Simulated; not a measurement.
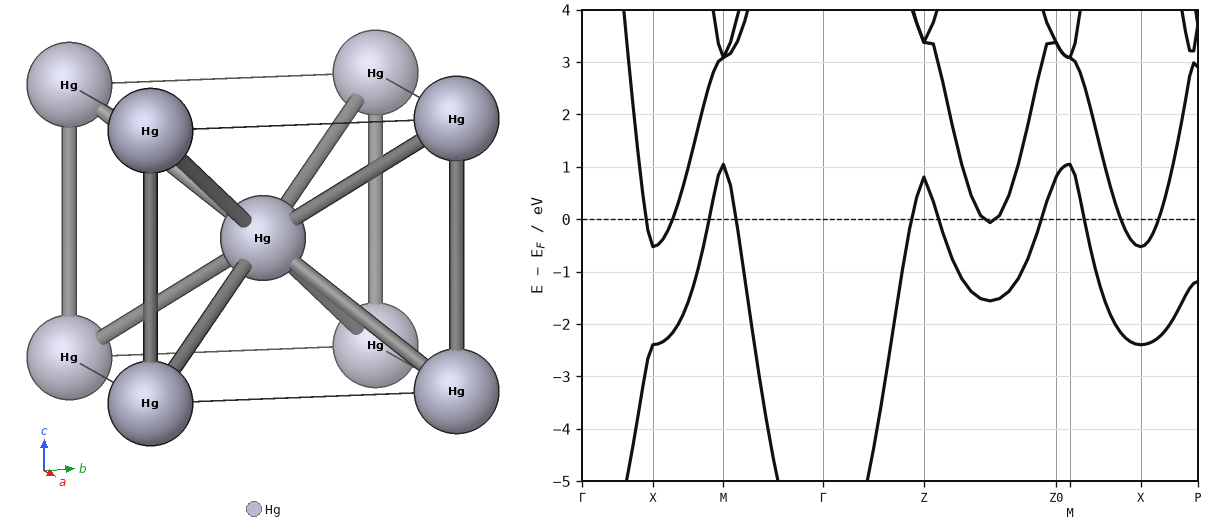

Band structure, beside the structure. Energies are counted from the Fermi level. The path runs straight from each named point to the next.

The material is Hg, space group I4/mmm, 1 atom in the cell; a = 3.44 Å, b = 3.44 Å, c = 3.44 Å, α = 105.96°, β = 105.96°, γ = 116.76°.

DFT, r2SCAN, PAW with the program's default frozen-core files, scalar-relativistic, no spin polarisation, 13×13×13 k mesh, Fermi-Dirac smearing of 0.08 eV.

> Metal, semiconductor or insulator?

A metal: 2 bands cross the Fermi level along this path.

> On which lines of the path do bands cross the Fermi level?

Bands cross the Fermi level on Γ–X, X–M, M–Γ, Γ–Z, Z–Z0, M–X and X–P, and not on Z0–M.

Spin-orbit coupling is left out, which matters for Hg.

Timing: the run behind this took 17 s on one thread of Arm Neoverse V2. The host was shared, so the time is rough. The program was a development build.
